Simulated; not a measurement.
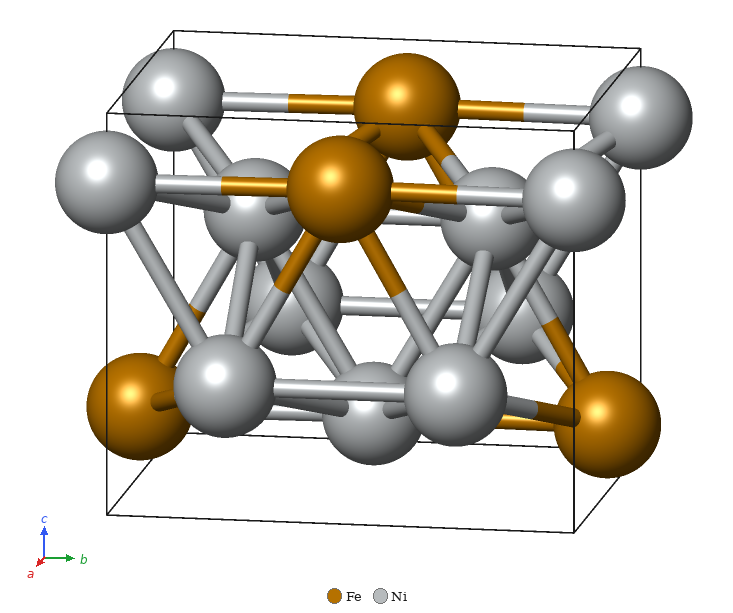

This ball-and-stick model is shown slightly off an axis. The parallelepiped is the conventional unit cell. Cell: a = 4.03 Å, b = 4.97 Å, c = 4.31 Å, α = 90.00°, β = 90.00°, γ = 90.00°.

Its origin is a structure listed in the Materials Project. Earlier steps of the study may have refined or changed the cell and positions. It was run through an electronic-structure code as a DFT input.

> What can be read from this drawing?

The structure is one of FeNi3. The lattice is primitive orthorhombic and the space group Pmmn (No. 59). The cell has 8 atoms, namely 2 Fe, 6 Ni. Fe is linked to twelve Ni in an anticuboctahedral arrangement at about 2.5 Å. About every Ni there are eight Ni and four Fe in an anticuboctahedral arrangement (about 2.5 Å to Ni, 2.5 Å to Fe). The bonds build a three-dimensional framework.

Setup: DFT PBEsol, scalar-relativistic, plane waves, PAW; a cutoff energy of 420 eV, Brillouin-zone sampling on a 10×8×8 mesh, Gaussian smearing of 0.1 eV, collinear spins.

> Which atoms carry magnetic moments in this run, and how do they order?

The state reached is ferromagnetic. Sizes: Fe 2.8 μB and Ni 0.6 to 0.7 μB; net moment 9.1 μB in the run's cell of 8 atoms.

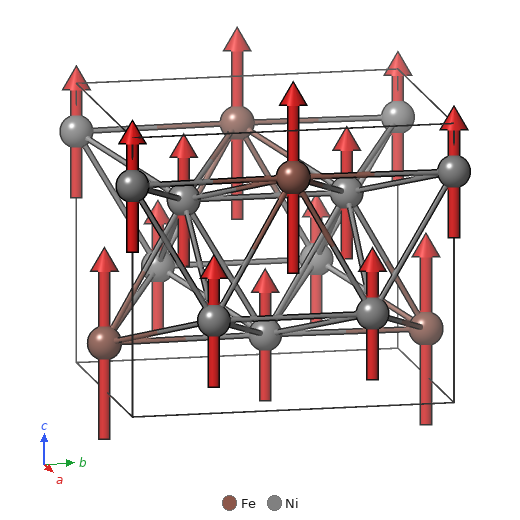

Site moments above 0.25 μB as arrows, small induced ones on non-metal atoms left out (red along the largest or up, blue against, purple across). The run's cell of 8 atoms is drawn.

> Predict the gap.

No gap: in this calculation bands cross the Fermi level.

> Has the structure come to rest?

No. The largest force is 0.13 eV/Å, on Ni. The pressure is -4.4 GPa, so the cell would contract.

Cost: the PBEsol single point behind this (8 atoms in its input) took 5.5 min (wall time) on one thread of Intel Xeon Platinum 8488C (Sapphire Rapids), with a peak memory of 1.9 GiB. Command: `dft run input.yaml --threads 1 --pin off --max-ram 2560MiB --backend cpu --events-out ev --progress --plain --runs-dir out`. The host was shared, and the program was a development build.
